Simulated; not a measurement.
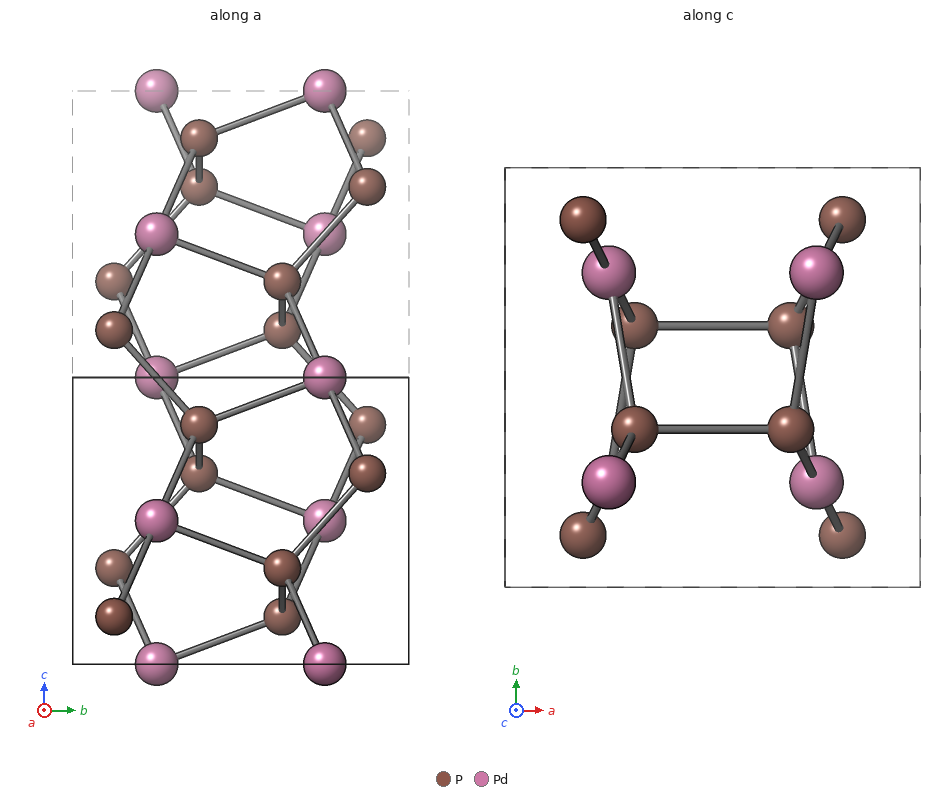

Crystal structure, ball-and-stick style, seen along the a axis and along the c axis. A 1×1×2 array of cells is drawn; the conventional unit cell has the solid edges.

P₂Pd, space group C2/c (No. 15), a = 6.83 Å, b = 5.86 Å, c = 5.88 Å, α = 90.00°, β = 121.84°, γ = 90.00°.

Calculation details: DFT, r2SCAN+rVV10, plane waves, PAW; an energy cutoff of 500 eV, k-points about 0.26 Å⁻¹ apart, Fermi-Dirac smearing of 0.03 eV, no spin polarisation.

How large a gap does the method give, if there is one?

Answer. A semiconductor at this level, with a gap of 0.62 eV, indirect; the smallest direct gap is 0.98 eV.

The structure comes from a structure listed in the Materials Project. This is the structure after a relaxation with DFT, r2SCAN+rVV10, plane waves, PAW.

Time and hardware: the r2SCAN+rVV10 relaxation behind this (6 atoms in its input) took 2.1 min (wall time) on 2 threads of Arm Neoverse V1, with a peak memory of 0.87 GiB. The host was shared with other jobs. The program was a development build.
